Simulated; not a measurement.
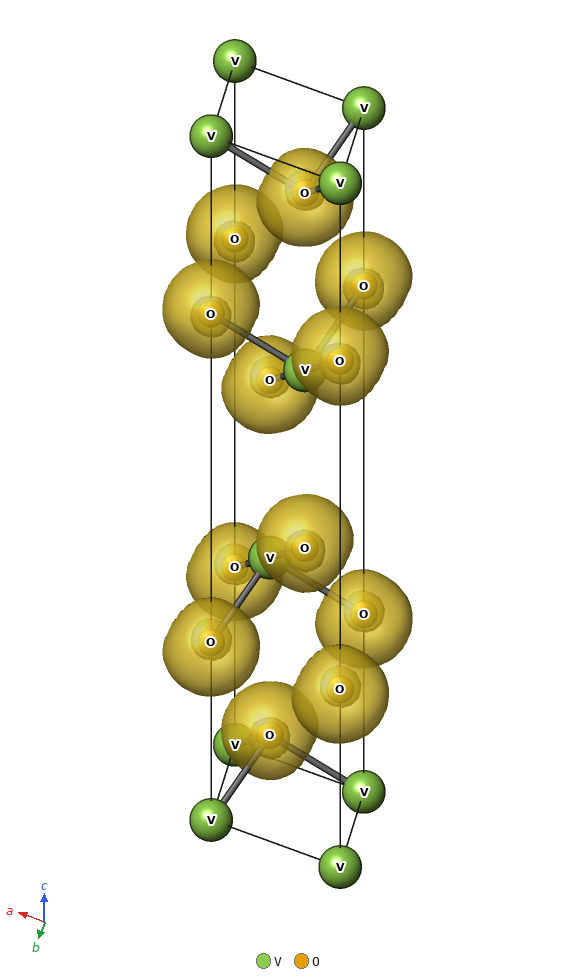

Figure 1: VO2. Isosurface of the ELF at 0.7 (yellow), seen at an oblique angle. Core shells and regions of very low density are left out. Sticks mark near contacts.

Space group R-3m (the run itself found C2/m); a cell that goes back to a database of computed crystals (as listed there, or changed since), not necessarily the ambient phase; spin-polarised.

Level of theory: Kohn-Sham DFT of a periodic cell, RPBE with D4, built-in PAW.

In a PAW calculation such maps are meaningful between the atoms, not at the nuclei.

Input

```
crystal:
  lattice:
    - [2.512075, -1.533597, 0.0]
    - [2.512075, 1.533597, 0.0]
    - [-1.552908, 0.0, 4.803229]
  atoms:
    - { symbol: V, position: [0.0, 0.0, 0.0], spin: 2.0 }
    - { symbol: O, position: [0.261671, 0.261671, 0.79892] }
    - { symbol: O, position: [0.738329, 0.738329, 0.20108] }
hamiltonian:
  xc: rpbe
  pseudopotentials: { kind: paw }
  dispersion: d4
magnetization:
  spin_polarized: true
kpoints:
  mp_grid: { grid: [10, 10, 6] }
scf:
  occupations: { method: fermi_dirac, width: 0.05 }
output:
  forces: true
  stress: true
  write_density: true
  write_potential: true
  elf: true
  volumetric_format: npy
relax:
  f_tol: 0.01
  max_steps: 40
  cell: { stress_tol: 0.05 }
```

Launched as:

```sh
dft run input.yaml --threads 2 --pin off --max-ram 5632MiB --backend cpu --events-out ev --progress --plain --runs-dir out
```

Below, planes, directions and counts refer to the conventional cell (a = 2.88 Å, b = 2.88 Å, c = 13.50 Å, α = 90.02°, β = 89.98°, γ = 120.00°).

The fields are those of the relaxed geometry.

**What do the ELF domains correspond to?**

At this value the surface marks out six regions wrapped around O (the valence shell of each), counted in one cell of 9 atoms. Any copies at cell faces, edges or corners count once. Profiles from the grid: V–O (1.94 Å): the ELF peaks at about 0.80 in the valence shell of O, 0.6 Å from its nucleus, and is about 0.20 at the midpoint; no localised pair shows between them.

**Does the calculation give a band gap?**

It has no gap at the Fermi level in this calculation; for some compounds with open d or f shells that is a failure of the functional, or of the magnetic order tried, and not a property.

Time and hardware: the RPBE+D4 cell relaxation behind this (3 atoms in its input) took 3.2 min of wall time on 2 threads of Intel Xeon at 2.5 GHz (Skylake/Cascade Lake), with a peak memory of 0.51 GiB. The host was shared, and the program was a development build.
